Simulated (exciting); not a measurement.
# Se: 7 runs along one coordinate

System: Se (Pm-3m, 1 atom in the cell).
Method: Kohn-Sham DFT of a periodic cell, PBEsol, all-electron LAPW+lo, shipped species files, no spin polarisation (exciting sodium).

The 7 runs differ only in the geometry, by an even scaling of the cell at fixed fractional positions. The structure derives from a Materials Project entry.

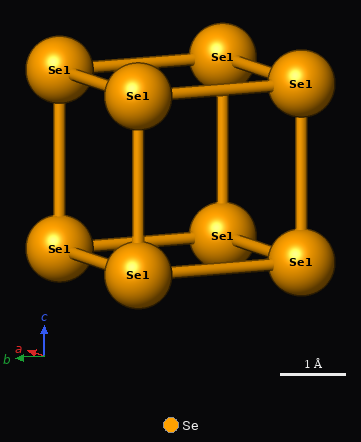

Figure 1. The structure of run 4 (ball-and-stick view of the cell of the calculation, seen at an oblique angle; atoms are numbered from 1 in the order of the input). An atom can appear more than once, as a periodic image.

**Input of run 4**
```
<input>
  <title>Se</title>
  <structure speciespath="./" tshift="false">
    <crystal scale="1">
      <basevect>5.311194363801 0.000000000000 0.000000000000</basevect>
      <basevect>0.000000000000 5.311194363801 0.000000000000</basevect>
      <basevect>0.000000000000 0.000000000000 5.311194363801</basevect>
    </crystal>
    <species speciesfile="Se.xml" rmt="2">
      <atom coord="0.000000000000 0.000000000000 0.000000000000"/>
    </species>
  </structure>
  <groundstate do="fromscratch" ngridk="9 9 9" rgkmax="9" gmaxvr="14" lmaxapw="10" lmaxmat="10" lmaxvr="8" xctype="GGA_PBE_SOL" stype="Fermi Dirac" swidth="0.00183747" nempty="8" ValenceRelativity="iora*" epsengy="1e-05" epspot="1e-05" maxscl="60" tforce="true" outputlevel="normal"/>
</input>
```

Command:
```bash
OMP_NUM_THREADS=1 exciting_smp
```

Run 6 has the same physical settings and fractional positions; its lattice vectors (Å) are:
```
   2.847548    0.000000    0.000000
   0.000000    2.847548    0.000000
   0.000000    0.000000    2.847548
```

**Results, with one run withheld**

```csv
run,volume per atom (Å³),"free energy per atom, from the lowest run given (meV)"
1,20.869,7.59
2,21.313,0.93
3,21.757,0.00
4,22.201,2.52
5,22.645,9.28
6,23.089,?
7,23.533,33.28
```

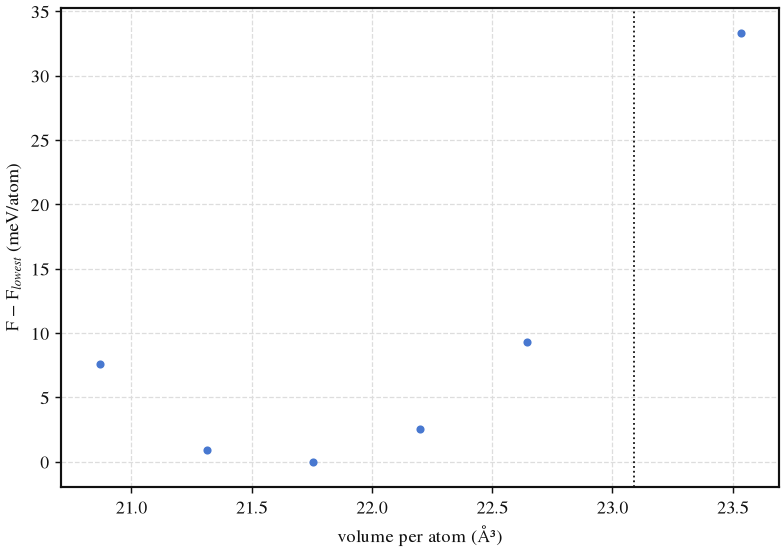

Figure 2. Free energy per atom of the runs given; the dotted line marks run 6.

Fit the runs given and predict run 6.

A cubic polynomial in V^(−2/3) (the Birch–Murnaghan form), fitted to the 6 runs given, misses them by at most 0.29 meV per atom. With x = V^(−2/3) − 0.12727 Å⁻², it reads F = 0.93708 − 1927.7 x + 7.1793e+05 x² − 1.6388e+05 x³ (meV per atom). At run 6 it gives 19.70 meV per atom, and the run itself gives 20.08. The fit has its minimum at 21.681 Å³ per atom, where V d²F/dV² gives 77.9 GPa: the bulk modulus at this level, since symmetry fixes the shape and the positions.

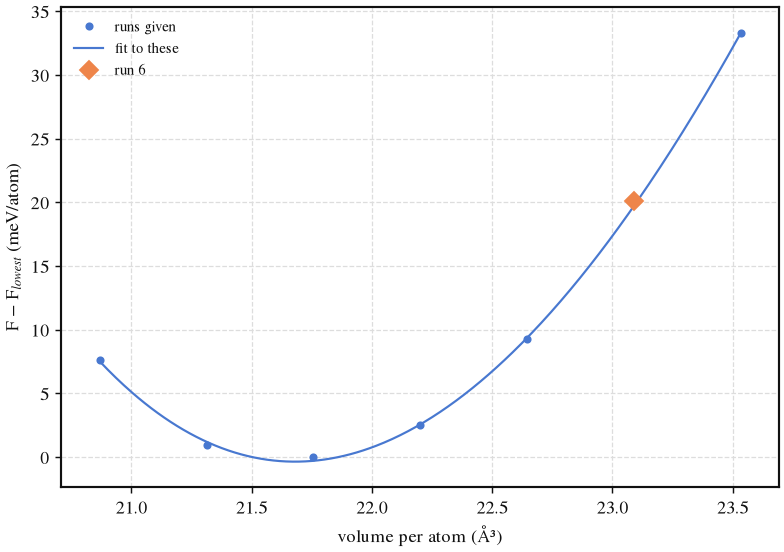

Figure 3. The fit and the withheld run.

**Some lines of the output (run 6)**
```
[...]
 Total energy                               :     -2428.58343113
 Fermi energy                               :         0.21917094
 DOS at Fermi energy (states/Ha/cell)       :        21.95485708
 Absolute change in total energy   (target) :  0.105649E-02  ( 0.100000E-04)
 Total energy                               :     -2428.58342887
 Fermi energy                               :         0.21917085
 DOS at Fermi energy (states/Ha/cell)       :        21.95487353
 Absolute change in total energy   (target) :  0.225731E-05  ( 0.100000E-04)
 Total energy                               :     -2428.58342785
 Fermi energy                               :         0.21917087
 DOS at Fermi energy (states/Ha/cell)       :        21.95485514
 Absolute change in total energy   (target) :  0.102574E-05  ( 0.100000E-04)
 Total energy                               :     -2428.58342777
 DOS at Fermi energy (states/Ha/cell)       :        21.95485469
```

Wall-clock times: PBEsol equation of state (6 runs), 28 to 34 s each; PBEsol single point, 32 s. They ran on one thread of Arm Neoverse V1. This isn't a like-for-like benchmark. The hosts were shared with other jobs.
